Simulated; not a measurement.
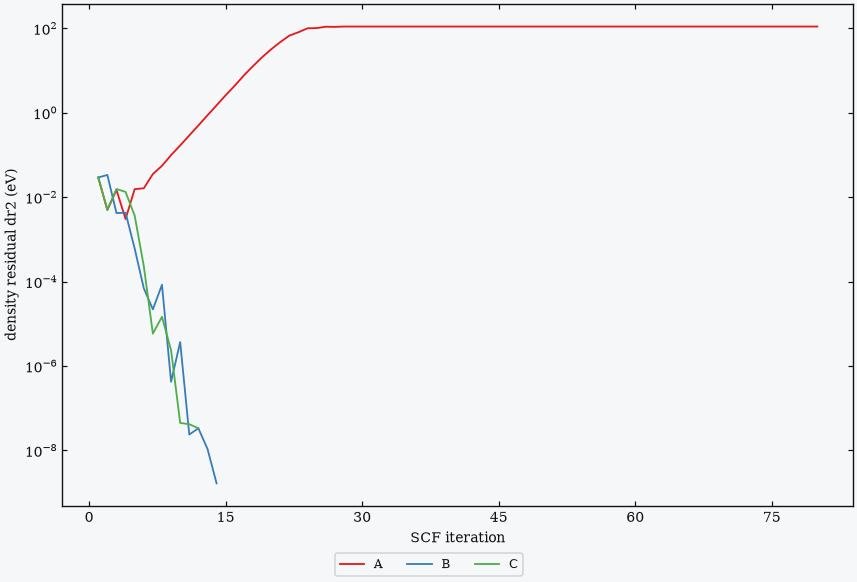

The same cell was run with different SCF settings; each curve is one run.
- system: Ni (Fm-3m, 1 atom in the cell)
- method: unnamed code, DFT, r2SCAN, PAW, plane waves, scalar-relativistic; cutoff 500 eV, 14×14×14 k-mesh, Gaussian smearing of 0.1 eV, collinear spins
Iteration limit: 80.

A: linear mixing, beta 0.5, no preconditioner
B: Broyden, beta 0.7, preconditioner local_kerker
C: Broyden, beta 0.5, preconditioner resta (dropped by the program for a metal)

How did each run end?

Answer. Run C converged in 12 iterations. Run B converged in 14 iterations. Run A stopped unconverged after 80 (the residual grew by about 4 orders of magnitude and ended in a two-step oscillation of the energy, not drawn).

Which setting needs the fewest iterations here?

Answer. Run C (Broyden, beta 0.5, preconditioner resta (dropped by the program for a metal)), with 12 against 14 for the next.

The converged runs agree in energy within 1 meV per atom.

Timing: 3 timed runs behind this (1 unconverged or failed) lasted 3.2 to 26 s of wall time each, on 2 threads of Arm Neoverse V2. Launch command: `dft run input.yaml --threads 2 --pin off --max-ram 5120MiB --backend cpu --events-out ev --progress --plain --runs-dir out`. The hosts were shared, and the program was a development build.
